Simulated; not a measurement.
## Electronic structure of TaN in real space

Input

```
crystal:
  lattice:
    - [5.1960008669, 0.0, 0.0]
    - [-2.5980004334, 4.4998687488, 0.0]
    - [0.0, 0.0, 2.96922]
  atoms:
    - { symbol: Ta, position: [0.3333333333, 0.6666666667, 0.5] }
    - { symbol: Ta, position: [0.6666666667, 0.3333333333, 0.5] }
    - { symbol: Ta, position: [0.0, 0.0, 0.0] }
    - { symbol: "N", position: [0.39285, 0.0, 0.0] }
    - { symbol: "N", position: [0.60715, 0.60715, 0.0] }
    - { symbol: "N", position: [0.0, 0.39285, 0.0] }
kpoints:
  mp_grid: { grid: [6, 6, 9] }
scf:
  occupations: { method: fermi_dirac, width: 0.01 }
hamiltonian:
  xc: pbesol
  pseudopotentials: { kind: paw }
output:
  forces: true
  stress: true
  eigenvalues: true
  efg: { contact_densities: true }
  write_density: true
  write_potential: true
  elf: true
  volumetric_format: npy
```

Launched as:

```sh
dft run input.yaml --threads 2 --pin off --max-ram 8192MiB --backend cpu --events-out ev --progress --plain --runs-dir out
```

Below, planes, directions and counts refer to the conventional cell (a = 5.20 Å, b = 5.20 Å, c = 2.97 Å, α = 90.00°, β = 90.00°, γ = 120.00°).

Space group P-62m; changed on purpose from its base cell (zz strain of +2 %, PAW files); computed pressure about −10 GPa in this cell.

Method: DFT, PBEsol, PAW with the program's default frozen-core files, scalar-relativistic.

The density is the valence pseudo-density of a PAW calculation; it isn't the true density close to the nuclei.

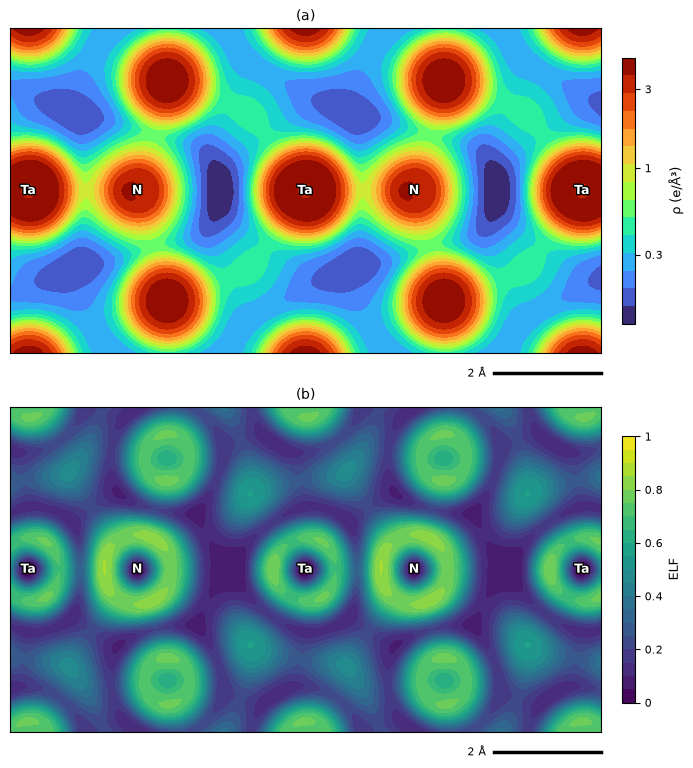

Figure 1. (a) valence charge density (pseudo); (b) ELF on the (101) plane of the conventional cell.

Question: What do the fields say about this system?

Answer:
- Atoms in the plane: Ta and N.
- Atoms just off the plane (Ta, 0.4 Å away) can leave unmarked features too.
- Ta–N (2.04 Å): ρ at the midpoint is about 0.88 e/Å³; the ELF peaks at about 0.85 in the valence shell of N, 0.6 Å from its nucleus, and is about 0.30 at the midpoint.
- Between the atoms the lowest density in this plane is 0.11 e/Å³.
- The features right at Ta lie inside the PAW spheres, where the map follows smoothed inner orbitals and isn't to be read closely.

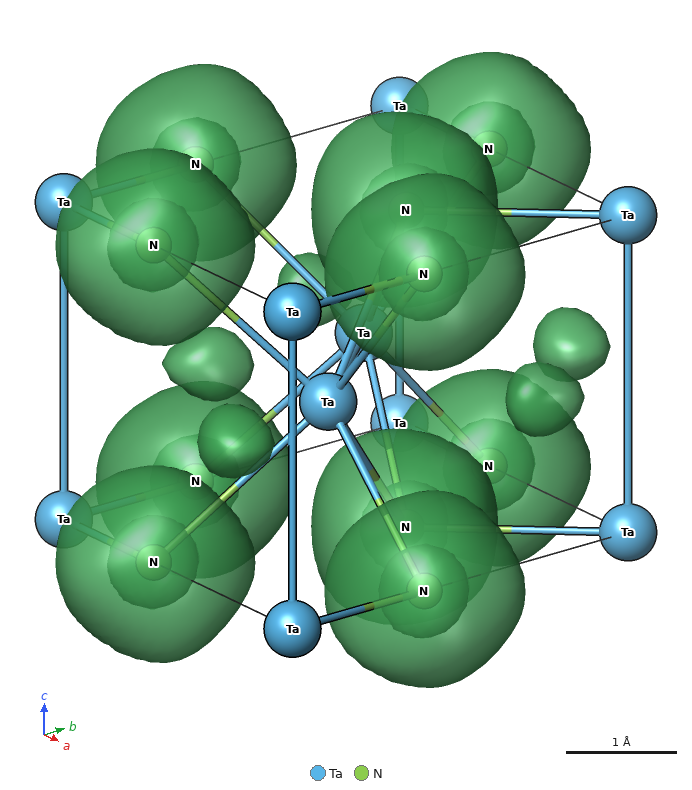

Figure 2. Isosurface of the electron localisation function at 0.65 (green), seen slightly off an axis. Only the valence region is drawn (cores and ρ < 0.01 e/Å³ removed). Sticks mark near contacts.

Question: Identify the bonds, lone pairs and shells in this picture.

Answer: The ELF exceeds this value in three regions wrapped around N (the valence shell of each) and three pockets between the atoms, centred on no nucleus (multi-centre or interstitial), counted in one cell of 6 atoms. Any copies at cell faces, edges or corners count once.


 Ta–Ta (2.97 Å): the ELF is about 0.20 at the midpoint; no shared electron pair shows on this line.

Cost: the run behind this (6 atoms in its input) needed 6.1 s of wall time on 2 threads of Arm Neoverse V2, with a peak memory of 0.4 GiB. The host was shared, so the time is rough. The program was a development build.
